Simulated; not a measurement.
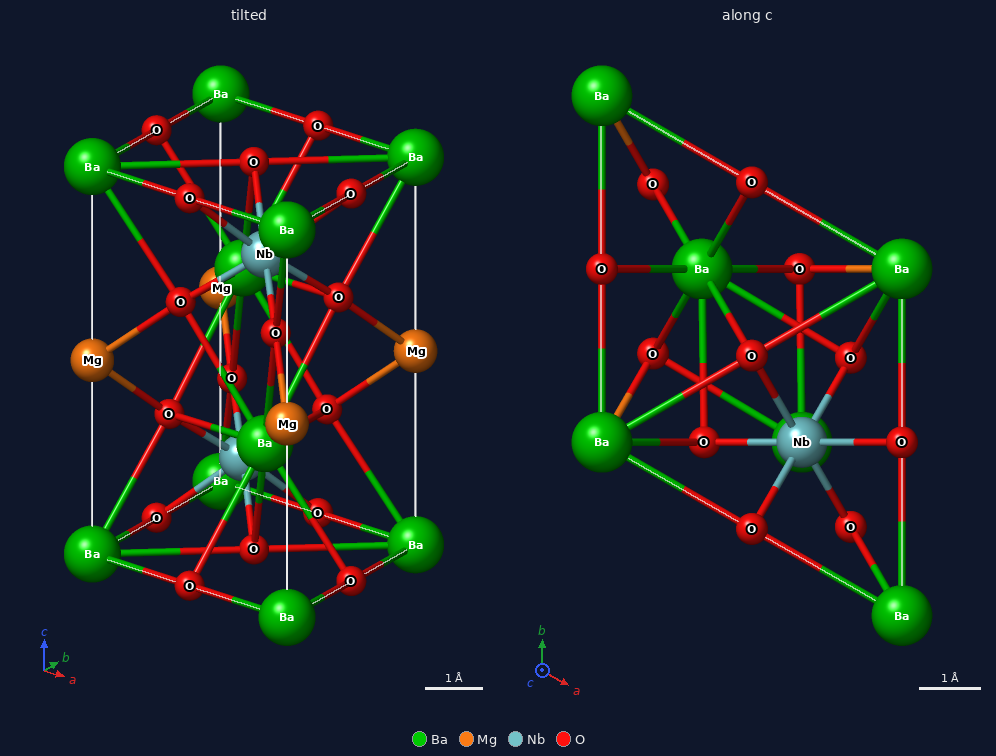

An orthographic ball-and-stick view of the structure, slightly off an axis and along the c axis. The outline marks the conventional unit cell. Cell: a = 5.74 Å, b = 5.74 Å, c = 7.04 Å, α = 90.00°, β = 90.00°, γ = 120.00°.

What is drawn is a structure as deposited in the Crystallography Open Database, scaled to 98.0 % of the listed volume; it hasn't been relaxed. It went into a calculation with the program.

> Give a description of the structure.

The stoichiometry is Ba$_{3}$MgNb$_{2}$O$_{9}$. It is primitive hexagonal, space group P-3m1 (No. 164). Counting shared atoms by their share gives 3 Ba, 1 Mg, 2 Nb, 9 O, or 15 atoms. Each Ba is bonded to twelve O in a cuboctahedral arrangement at about 2.9 Å. The neighbours of Mg are six O in an octahedral arrangement at about 2.1 Å. The Nb atoms are each bonded to six O in a distorted octahedral arrangement at about 1.9 to 2.1 Å. O takes two kinds of site: 3e with four Ba and two Nb in a distorted octahedral arrangement (about 2.9 Å to Ba, 2.1 Å to Nb); 6i with four Ba, one Mg and one Nb in a distorted octahedral arrangement (about 2.9 Å to Ba, 2.1 Å to Mg, 1.9 Å to Nb). The bonds build a three-dimensional framework.

All computed values are from DFT, PAW plane waves, r2SCAN. Settings: plane-wave cutoff 500 eV, a 5×5×4 sampling of the Brillouin zone, Fermi-Dirac smearing of 0.04 eV, no spin polarisation.

> Is it conducting or gapped at this level?

An insulator at this level, with a gap of 3.33 eV on the k-mesh.

> How are the electrons shared out in a Bader analysis?

Ba +1.58 e; Mg +1.76 e; Nb +2.81 e; O -1.35 e.

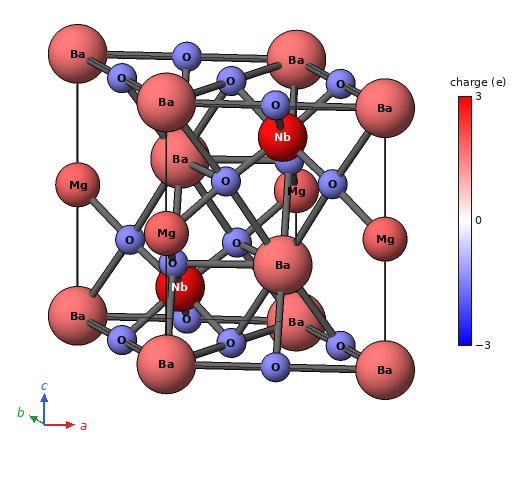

The atoms coloured by those charges. The run's cell of 15 atoms is drawn.

> Are forces and stress small enough to call this relaxed?

No. The largest force is 0.10 eV/Å, on Ba. The pressure is 3.9 GPa, so the cell would expand.

Run time: the run behind this (15 atoms in its input) took 1.7 min (wall time) on one thread (processor not recorded). The program was a development build.
